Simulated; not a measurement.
System: Te₂Pt (slab).

Input

```
crystal:
  lattice:
    - [3.8668725603, 0.0, 0.0]
    - [-1.9334362801, 3.3488098704, 0.0]
    - [0.0, 0.0, 33.3455159557]
  atoms:
    - { symbol: Te, position: [0.4184635921, 0.5815364079, 0.5261296586] }
    - { symbol: Pt, position: [0.7518163426, 0.2481836574, 0.572255206] }
    - { symbol: Te, position: [0.0851909653, 0.9148090347, 0.6152471943] }
    - { symbol: Te, position: [0.4191080052, 0.5808919948, 0.6903239583] }
    - { symbol: Pt, position: [0.7524249804, 0.2475750196, 0.7335048706] }
    - { symbol: Te, position: [0.0857792602, 0.9142207398, 0.7783124762] }
basis:
  ecutwfc: 420
kpoints:
  mp_grid: { grid: [9, 9, 1] }
hamiltonian:
  xc: pbe
  dispersion: d3bj
scf:
  occupations: { method: gaussian, width: 0.1 }
output:
  forces: true
  stress: true
  eigenvalues: true
  write_density: true
  write_potential: true
  elf: true
  volumetric_format: npy
efield:
  axis: 3
  dipole_correction: true
  ramp_width: 0.04
```

Run with:

```sh
dft run input.yaml --threads 4 --pin off --max-ram 10240MiB --backend cpu --events-out ev --progress --plain --runs-dir out
```

Theory: DFT PBE+D3(BJ), scalar-relativistic, plane waves, PAW.

Question: Predict the valence pseudo-density and electron localisation function between the atoms.

Answer: Te–Pt (2.66 Å): ρ at the midpoint is about 0.52 e/Å³; the ELF is about 0.50 at the midpoint.
Te–Pt (2.71 Å): ρ at the midpoint is about 0.47 e/Å³; the ELF is about 0.55 at the midpoint.

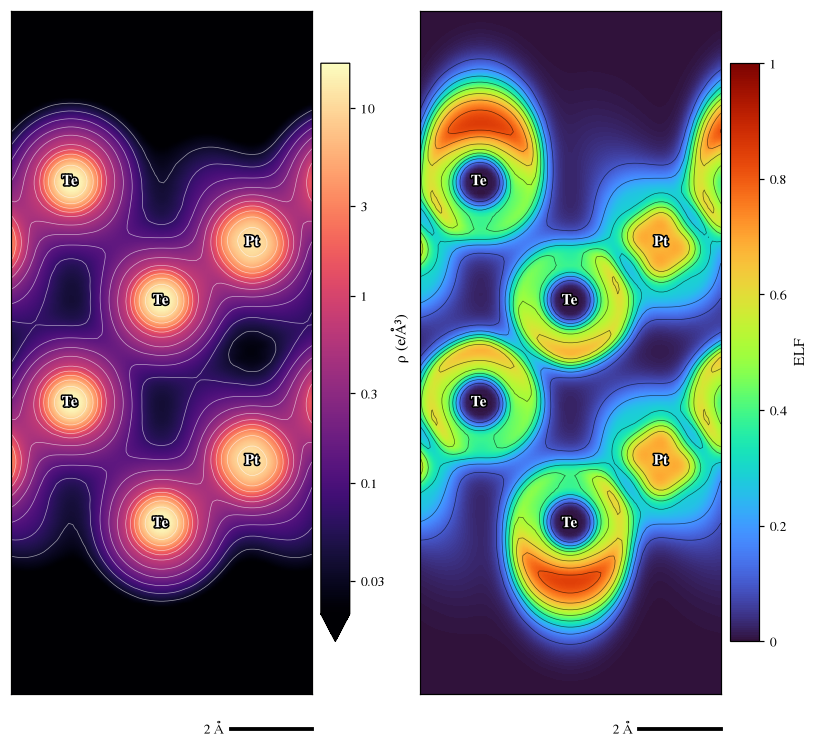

Computed valence pseudo-density and electron localisation function on the (110) plane of the calculation cell, a cut from vacuum to vacuum, in this order. 

The density is the valence pseudo-density of a PAW calculation; it isn't the true density close to the nuclei.

Timing: the PBE+D3(BJ) single point behind this (6 atoms in its input) needed 28 s of wall time on 4 threads of Intel Xeon Platinum 8488C (Sapphire Rapids), with a peak memory of 1.2 GiB. The host was shared with other jobs. The program was a development build.
